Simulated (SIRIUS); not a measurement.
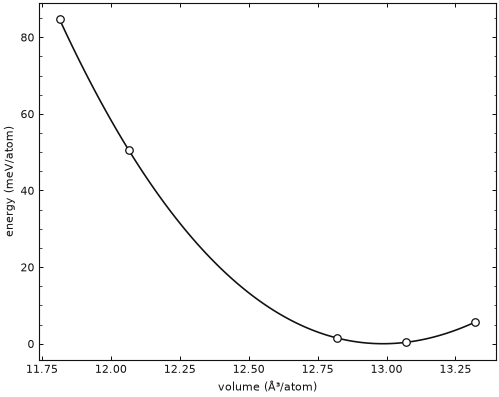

The picture above shows the energy against volume.

Computed with SIRIUS 7.12.0: all-electron LAPW DFT, no spin polarisation; energies at scaled volumes of the given cell, shape and fractions fixed, counted from the fit's minimum, third-order Birch-Murnaghan fit. Level: BLYP.

### For which of these solids was it computed?
A. HfC, Fm-3m (No. 225)
B. Y, P6_3/mmc (No. 194)
C. Al, Fm-3m (No. 225)

A, HfC: energy from 0.37 meV/atom to 84.62 meV/atom, V0 12.99 Å³/atom, B0 219 GPa. The others give: Al, energy from 0.13 meV/atom to 40.98 meV/atom, V0 17.38 Å³/atom, B0 58.5 GPa; Y, energy from 0.00 meV/atom to 23.61 meV/atom, V0 33.34 Å³/atom, B0 38 GPa.

For Y, limits of the calculation: the atomic fractions, and in a volume scan the shape, are frozen while scaling, which makes layered, chain and framework solids too stiff.

Cost: 3 timed runs behind this (BLYP equation of state) needed 78 s to 49 min of wall time each, on one thread of various Arm Neoverse and Intel Xeon processors. The hosts were shared with other jobs, which can slow a run.
